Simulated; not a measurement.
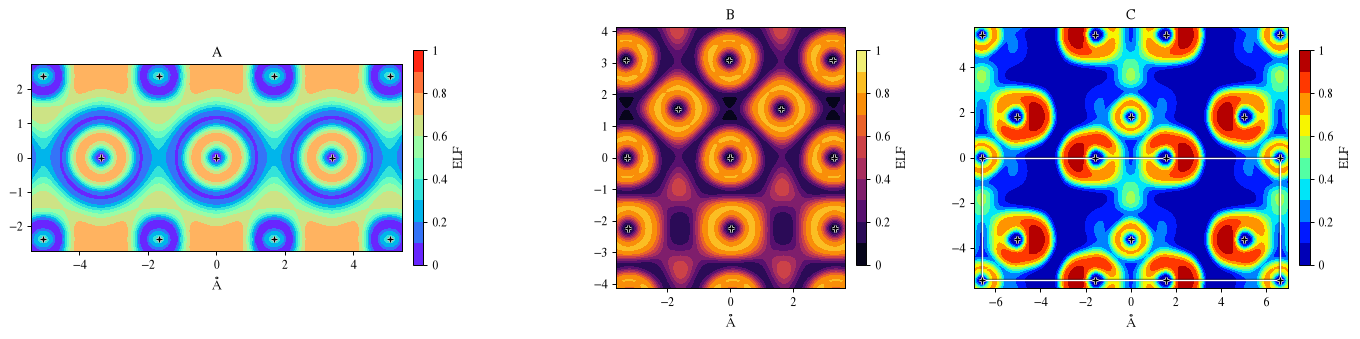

The ELF of 3 systems, each on a plane through atoms (crosses mark nuclei in the plane).

Method: DFT PBEsol, scalar-relativistic, plane waves, PAW.

System 1: WS2, the (110) plane of the conventional cell. Space group P6₃/mmc; a structure from a database of computed crystals, not necessarily the ambient phase; changed on purpose from its base cell (strain along c alone, the other axes held, atoms relaxed: +4.0 %).

```
W S
1.0
     3.14608    0.00000    0.00000
    -1.57304    2.72459    0.00000
     0.00000    0.00000   13.21279
W S
2 4
Direct
  0.33333 0.66667 0.25000
  0.66667 0.33333 0.75000
  0.33333 0.66667 0.63133
  0.66667 0.33333 0.13133
  0.33333 0.66667 0.86867
  0.66667 0.33333 0.36867
```

System 2: Zr2N, the (011) plane of the conventional cell. Space group P2₁/c; a cell that goes back to a database of computed crystals (as listed there, or changed since), not necessarily the ambient phase.

```
Zr N
1.0
    -0.06545    0.00000   -3.27262
     0.00000   -5.37005    0.00000
    -5.30460    0.00000    3.27262
Zr N
4 2
Cartesian
  -3.7798 -3.7791 0.0046
  -1.5902 -1.5910 -0.0046
  -1.1275 -4.2760 -1.6317
  -4.2425 -1.0940 1.6317
  0.0000 0.0000 0.0000
  -2.6523 -2.6850 1.6363
```

System 3: ScAl, the (011) plane of the conventional cell. Space group Pm-3m; a cell that goes back to a database of computed crystals (as listed there, or changed since), not necessarily the ambient phase.

```
Sc Al
1.0
     3.37035    0.00000    0.00000
     0.00000    3.37035    0.00000
     0.00000    0.00000    3.37035
Sc Al
1 1
Direct
  0.50000 0.50000 0.50000
  0.00000 0.00000 0.00000
```

Q: Match each panel to its system.

A: Panel A is system 3, ScAl: the plane holds Sc and Al. Sc–Al (2.92 Å): the ELF peaks at about 0.60 in the valence shell of Al, 1.1 Å from its nucleus, and is about 0.30 at the midpoint. Panel B is system 2, Zr2N: the plane holds Zr and N. Zr–N (2.24 Å): the ELF peaks at about 0.80 in the valence shell of N, 0.6 Å from its nucleus, and drops to about 0.20 between the two atoms (no shared electron pair shows on this line). Panel C is system 1, WS2: the plane holds W and S. W–S (2.40 Å): the ELF peaks at about 0.85 in the valence shell of S, 0.8 Å from its nucleus, and is about 0.50 at the midpoint.

Wall-clock times: PBEsol single point (2 atoms), 11 s; PBEsol relaxation (2 runs, 6 atoms), 29 s to 1.8 min each. They ran on one thread of Intel Xeon at 2.7 GHz. Launch command: `dft run input.yaml --threads 1 --pin off --max-ram 2560MiB --backend cpu --events-out ev --progress --plain --runs-dir out`. This isn't a like-for-like benchmark. The hosts were shared with other jobs. The program was a development build.
